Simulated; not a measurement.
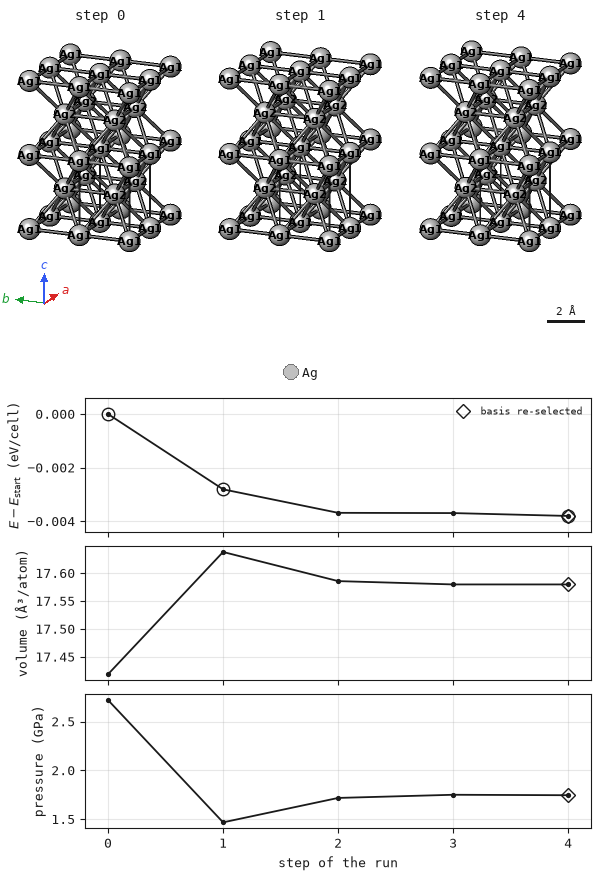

Frames of a relaxation of a crystal of Ag (set up in Immm), marked on the history of the run. A ball-and-stick model of the cell of the calculation, repeated 2 × 2 × 2 with one cell outlined, seen from a free direction.

Case: uniaxial strain along a of -4.5 %; b, c and atoms relaxed.

Level of theory: DFT PBE, scalar-relativistic, plane waves, PAW. Settings: plane-wave cutoff 420 eV; k-point mesh 18 × 18 × 12; occupations gaussian; smearing width 0.1 eV; no spin polarisation; cell relaxed at fixed a, angles; force threshold 0.008 eV/Å; at most 40 steps.

Q: What happens along the run?

A: The energy falls by 3.8 meV per cell of the calculation in 3 accepted moves (4 points after the start). All forces vanish by symmetry, so only the cell relaxes. Pressure: 2.72 GPa at the start and 1.75 GPa at the end. The SCF was repeated once at an unchanged geometry on a basis and grid sized afresh for the cell, which shifted the energy by 0.1 meV per cell of the calculation at most. No atom moves by more than 0.005 Å relative to the cell. The drawn cell changes as follows: a unchanged at 2.801 Å, b 2.966 → 2.929 Å (−1.2 %), c 4.194 → 4.285 Å (+2.2 %); the volume changes by +0.9 %. Near-neighbour distances that change, for instance: Ag1–Ag1 2.966 → 2.929 Å, Ag1–Ag2 2.925 → 2.949 Å. The space group stays Immm (No. 71). The run took 72 s on 1 thread of Intel(R) Xeon(R) 6975P-C (Granite Rapids), with other jobs on the host, peak memory 0.72 GiB. Energy changes below include the shifts from bases selected anew. From step 0 to 1: volume +1.3 %, energy −2.8 meV per cell of the calculation. From step 1 to 4: volume −0.3 %, energy −1.0 meV per cell of the calculation.
